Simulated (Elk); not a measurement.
**CrCuO2: single-point calculation (part 2 of 2)**

Continued. System: CrCuO2 (R-3m, 4 atoms in the cell). Method: DFT, LDA (Perdew-Wang), all-electron APW+lo, Dirac cores, scalar-relativistic bands, spin-polarised (Elk 11.2.3 (patched build)); R·Gmax 7.5, 10×10×10 k-mesh, collinear spins. The structure derives from an entry of the Crystallography Open Database. It belongs to a series of runs on one base structure; here: magnetic structure factors without spin-orbit coupling, Elk.

Geometry of the input (Å; fractional positions):
```
1.4867  0.8583  5.7000
-1.4867  0.8583  5.7000
0.0000  -1.7167  5.7000
Cr 0.5000  0.5000  0.5000
Cu 0.0000  0.0000  0.0000
O  0.1079  0.1079  0.1079
O  0.8921  0.8921  0.8921
```

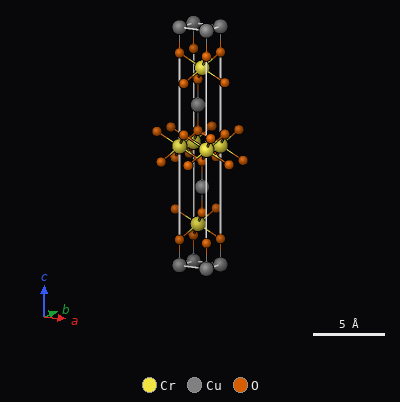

**Figure 1.** The structure as given in the input (ball-and-stick view of the cell 3 times as large as that of the calculation, set on its symmetry axes, seen slightly off an axis; bonded neighbours outside the cell are drawn too). An atom can appear more than once, as a periodic image.

## INFO.OUT, continued
```
Charges :
 core                        :    26.00000000
 valence                     :    43.00000000
 interstitial                :    8.105970390
 muffin-tins (core leakage)
  species : 1 (Cr)
   atom 1                    :    21.30053238     ( -0.6813989337E-06)
  species : 2 (Cu)
   atom 1                    :    26.91393869     (  0.4064422770E-02)
  species : 3 (O)
   atom 1                    :    6.339779269     (  0.1296144520E-05)
   atom 2                    :    6.339779269     (  0.1296144520E-05)
 total in muffin-tins        :    60.89402961
 total calculated charge     :    68.99571580
 total charge                :    69.00000000
 error                       :   0.4284198961E-02

Moments :
 interstitial                :   0.4903297925
 muffin-tins
  species : 1 (Cr)
   atom 1                    :    2.487396141
  species : 2 (Cu)
   atom 1                    :   0.2000866055E-01
  species : 3 (O)
   atom 1                    :   0.6183123607E-03
   atom 2                    :   0.6183123607E-03
 total in muffin-tins        :    2.508641427
 total moment                :    2.998971219

RMS change in Kohn-Sham potential (target) :   0.6193629635E-07 (  0.1000000000E-05)
Absolute change in total energy (target)   :   0.7003851806E-05 (  0.1000000000E-04)

Convergence targets achieved

┌──────────────────┐
│ Loop number : 21 │
└──────────────────┘

Energies :
 Fermi                       :     0.28842735076469
 sum of occupied eigenvalues :     -1630.1514591538
 electron kinetic            :      2889.3602390734
 core electron kinetic       :      2569.6766653076
 Coulomb                     :     -5612.4397283481
 Coulomb potential           :     -4350.2163438189
 nuclear-nuclear             :     -464.02577369012
 electron-nuclear            :     -5957.5965497048
 Hartree                     :      809.18259504679
 Madelung                    :     -3437.3315564387
 xc potential                :     -169.14479504165
 xc effective B-field        :    -0.15055948196630
 external B-field            :      0.0000000000000
 exchange                    :     -122.25991108398
 correlation                 :     -5.6958121245481
 electron entropic           :    -0.26099898206163E-04
 total energy                :     -2851.0352385832
 (external B-field energy excluded from total)

Charges :
 core                        :    26.00000000
 valence                     :    43.00000000
 interstitial                :    8.105970481
 muffin-tins (core leakage)
  species : 1 (Cr)
   atom 1                    :    21.30053246     ( -0.6813989391E-06)
  species : 2 (Cu)
   atom 1                    :    26.91393864     (  0.4064422769E-02)
  species : 3 (O)
   atom 1                    :    6.339779208     (  0.1296144792E-05)
   atom 2                    :    6.339779208     (  0.1296144792E-05)
 total in muffin-tins        :    60.89402952
 total calculated charge     :    68.99571580
 total charge                :    69.00000000
 error                       :   0.4284198955E-02

Moments :
 interstitial                :   0.4903291038
 muffin-tins
  species : 1 (Cr)
   atom 1                    :    2.487395450
  species : 2 (Cu)
   atom 1                    :   0.2000854518E-01
  species : 3 (O)
   atom 1                    :   0.6190631733E-03
   atom 2                    :   0.6190631733E-03
 total in muffin-tins        :    2.508642121
 total moment                :    2.998971225

┌──────────────────────────────┐
│ Self-consistent loop stopped │
└──────────────────────────────┘

Warning : core states of species 2 leak from the muffin-tin :   0.4064422769E-02

Wrote STATE.OUT
```

## File SYMCRYS.OUT
```
(translation vectors and rotation matrices are in lattice coordinates)

  12 : nsymcrys

Crystal symmetry :    1
 spatial translation :
   0.000000000       0.000000000       0.000000000
 spatial rotation :
   1   0   0
   0   1   0
   0   0   1
 global spin rotation :
   1   0   0
   0   1   0
   0   0   1

Crystal symmetry :    2
 spatial translation :
   0.000000000       0.000000000       0.000000000
 spatial rotation :
  -1   0   0
   0  -1   0
   0   0  -1
 global spin rotation :
   1   0   0
   0   1   0
   0   0   1

Crystal symmetry :    3
 spatial translation :
   0.000000000       0.000000000       0.000000000
 spatial rotation :
   0  -1   0
  -1   0   0
   0   0  -1
 global spin rotation :
   1   0   0
   0   1   0
   0   0   1

Crystal symmetry :    4
 spatial translation :
   0.000000000       0.000000000       0.000000000
 spatial rotation :
   0  -1   0
   0   0  -1
  -1   0   0
 global spin rotation :
   1   0   0
   0   1   0
   0   0   1

Crystal symmetry :    5
 spatial translation :
   0.000000000       0.000000000       0.000000000
 spatial rotation :
   0   0  -1
  -1   0   0
   0  -1   0
 global spin rotation :
   1   0   0
   0   1   0
   0   0   1

Crystal symmetry :    6
 spatial translation :
   0.000000000       0.000000000       0.000000000
 spatial rotation :
   0   0  -1
   0  -1   0
  -1   0   0
 global spin rotation :
   1   0   0
   0   1   0
   0   0   1

Crystal symmetry :    7
 spatial translation :
   0.000000000       0.000000000       0.000000000
 spatial rotation :
   0   0   1
   0   1   0
   1   0   0
 global spin rotation :
   1   0   0
   0   1   0
   0   0   1

Crystal symmetry :    8
 spatial translation :
   0.000000000       0.000000000       0.000000000
 spatial rotation :
   0   0   1
   1   0   0
   0   1   0
 global spin rotation :
   1   0   0
   0   1   0
   0   0   1

Crystal symmetry :    9
 spatial translation :
   0.000000000       0.000000000       0.000000000
 spatial rotation :
   0   1   0
   0   0   1
   1   0   0
 global spin rotation :
   1   0   0
   0   1   0
   0   0   1

Crystal symmetry :   10
 spatial translation :
   0.000000000       0.000000000       0.000000000
 spatial rotation :
   0   1   0
   1   0   0
   0   0   1
 global spin rotation :
   1   0   0
   0   1   0
   0   0   1

Crystal symmetry :   11
 spatial translation :
   0.000000000       0.000000000       0.000000000
 spatial rotation :
   1   0   0
   0   0   1
   0   1   0
 global spin rotation :
   1   0   0
   0   1   0
   0   0   1

Crystal symmetry :   12
 spatial translation :
   0.000000000       0.000000000       0.000000000
 spatial rotation :
  -1   0   0
   0   0  -1
   0  -1   0
 global spin rotation :
   1   0   0
   0   1   0
   0   0   1
```

## File EVALCORE.OUT
```
Species :    1 (Cr), atom :    1
 n =  1, l =  0, k =  1 :   -215.1853275
 n =  2, l =  0, k =  1 :   -24.10094683
 n =  2, l =  1, k =  1 :   -20.44542313
 n =  2, l =  1, k =  2 :   -20.12859472

Species :    2 (Cu), atom :    1
 n =  1, l =  0, k =  1 :   -324.1706354
 n =  2, l =  0, k =  1 :   -38.59499791
 n =  2, l =  1, k =  1 :   -33.80867001
 n =  2, l =  1, k =  2 :   -33.05722907
 n =  3, l =  0, k =  1 :   -3.822022992

Species :    3 (O), atom :    1
 n =  1, l =  0, k =  1 :   -18.21018124

Species :    3 (O), atom :    2
 n =  1, l =  0, k =  1 :   -18.21018124
```

## File LINENGY.OUT
```
Species : 1 (Cr), atom : 1
 APW functions :
  l = 0, energy derivative = 0 :   0.1500000000
  l = 1, energy derivative = 0 :   0.1500000000
  l = 2, energy derivative = 0 :   0.1500000000
  l = 3, energy derivative = 0 :   0.1500000000
  l = 4, energy derivative = 0 :   0.1500000000
  l = 5, energy derivative = 0 :   0.1500000000
  l = 6, energy derivative = 0 :   0.1500000000
  l = 7, energy derivative = 0 :   0.1500000000
  l = 8, energy derivative = 0 :   0.1500000000
  l = 9, energy derivative = 0 :   0.1500000000
 local-orbital functions :
  l.o. = 1, l = 0, energy derivative = 0 :   0.1500000000
  l.o. = 1, l = 0, energy derivative = 1 :   0.1500000000
  l.o. = 2, l = 1, energy derivative = 0 :   0.1500000000
  l.o. = 2, l = 1, energy derivative = 1 :   0.1500000000
  l.o. = 3, l = 2, energy derivative = 0 :   0.1500000000
  l.o. = 3, l = 2, energy derivative = 1 :   0.1500000000
  l.o. = 4, l = 0, energy derivative = 0 :   0.1500000000
  l.o. = 4, l = 0, energy derivative = 0 :   -2.327754631
  l.o. = 5, l = 1, energy derivative = 0 :   0.1500000000
  l.o. = 5, l = 1, energy derivative = 0 :   -1.271443923
  l.o. = 6, l = 2, energy derivative = 0 :   0.1500000000
  l.o. = 6, l = 2, energy derivative = 0 :   0.4111408023
  l.o. = 7, l = 2, energy derivative = 0 :   0.1500000000
  l.o. = 7, l = 2, energy derivative = 1 :   0.1500000000
  l.o. = 7, l = 2, energy derivative = 2 :   0.1500000000

Species : 2 (Cu), atom : 1
 APW functions :
  l = 0, energy derivative = 0 :   0.1500000000
  l = 1, energy derivative = 0 :   0.1500000000
  l = 2, energy derivative = 0 :   0.1500000000
  l = 3, energy derivative = 0 :   0.1500000000
  l = 4, energy derivative = 0 :   0.1500000000
  l = 5, energy derivative = 0 :   0.1500000000
  l = 6, energy derivative = 0 :   0.1500000000
  l = 7, energy derivative = 0 :   0.1500000000
  l = 8, energy derivative = 0 :   0.1500000000
  l = 9, energy derivative = 0 :   0.1500000000
 local-orbital functions :
  l.o. = 1, l = 0, energy derivative = 0 :   0.1500000000
  l.o. = 1, l = 0, energy derivative = 1 :   0.1500000000
  l.o. = 2, l = 1, energy derivative = 0 :   0.1500000000
  l.o. = 2, l = 1, energy derivative = 1 :   0.1500000000
  l.o. = 3, l = 2, energy derivative = 0 :   0.1500000000
  l.o. = 3, l = 2, energy derivative = 1 :   0.1500000000
  l.o. = 4, l = 1, energy derivative = 0 :   0.1500000000
  l.o. = 4, l = 1, energy derivative = 0 :   -2.271141494
  l.o. = 5, l = 2, energy derivative = 0 :   0.1500000000
  l.o. = 5, l = 2, energy derivative = 0 :   0.2404374809
  l.o. = 6, l = 2, energy derivative = 0 :   0.1500000000
  l.o. = 6, l = 2, energy derivative = 1 :   0.1500000000
  l.o. = 6, l = 2, energy derivative = 2 :   0.1500000000

Species : 3 (O), atom : 1
 APW functions :
  l = 0, energy derivative = 0 :   0.1500000000
  l = 1, energy derivative = 0 :   0.1500000000
  l = 2, energy derivative = 0 :   0.1500000000
  l = 3, energy derivative = 0 :   0.1500000000
  l = 4, energy derivative = 0 :   0.1500000000
  l = 5, energy derivative = 0 :   0.1500000000
  l = 6, energy derivative = 0 :   0.1500000000
  l = 7, energy derivative = 0 :   0.1500000000
  l = 8, energy derivative = 0 :   0.1500000000
  l = 9, energy derivative = 0 :   0.1500000000
 local-orbital functions :
  l.o. = 1, l = 0, energy derivative = 0 :   0.1500000000
  l.o. = 1, l = 0, energy derivative = 1 :   0.1500000000
  l.o. = 2, l = 1, energy derivative = 0 :   0.1500000000
  l.o. = 2, l = 1, energy derivative = 1 :   0.1500000000
  l.o. = 3, l = 0, energy derivative = 0 :   0.1500000000
  l.o. = 3, l = 0, energy derivative = 0 :   0.1366418667
  l.o. = 4, l = 1, energy derivative = 0 :   0.1500000000
  l.o. = 4, l = 1, energy derivative = 1 :   0.1500000000
  l.o. = 4, l = 1, energy derivative = 2 :   0.1500000000

Species : 3 (O), atom : 2
 APW functions :
  l = 0, energy derivative = 0 :   0.1500000000
  l = 1, energy derivative = 0 :   0.1500000000
  l = 2, energy derivative = 0 :   0.1500000000
  l = 3, energy derivative = 0 :   0.1500000000
  l = 4, energy derivative = 0 :   0.1500000000
  l = 5, energy derivative = 0 :   0.1500000000
  l = 6, energy derivative = 0 :   0.1500000000
  l = 7, energy derivative = 0 :   0.1500000000
  l = 8, energy derivative = 0 :   0.1500000000
  l = 9, energy derivative = 0 :   0.1500000000
 local-orbital functions :
  l.o. = 1, l = 0, energy derivative = 0 :   0.1500000000
  l.o. = 1, l = 0, energy derivative = 1 :   0.1500000000
  l.o. = 2, l = 1, energy derivative = 0 :   0.1500000000
  l.o. = 2, l = 1, energy derivative = 1 :   0.1500000000
  l.o. = 3, l = 0, energy derivative = 0 :   0.1500000000
  l.o. = 3, l = 0, energy derivative = 0 :   0.1366418667
  l.o. = 4, l = 1, energy derivative = 0 :   0.1500000000
  l.o. = 4, l = 1, energy derivative = 1 :   0.1500000000
  l.o. = 4, l = 1, energy derivative = 2 :   0.1500000000
```

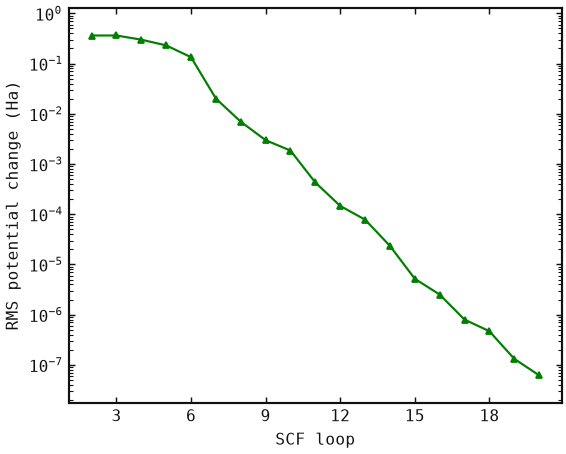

**Figure 2.** Convergence of the self-consistent field: RMS potential change against the SCF loop. The residual falls almost steadily, with no more than small rises.

## Summary

```csv
quantity,value
outcome,converged
space group (tolerance 0.01 Å),R-3m (166)
total energy,−2851.035239 hartree
Fermi energy,0.288427 hartree
wall time,10 min (CPU time 21 min)
peak memory,0.28 GiB
```

## Remarks

The electronic state found may not be the lowest one. The program warns: core states of species 2 leak from the muffin-tin.

Hardware: 2 threads of Arm Neoverse V1. The host was shared with other jobs.
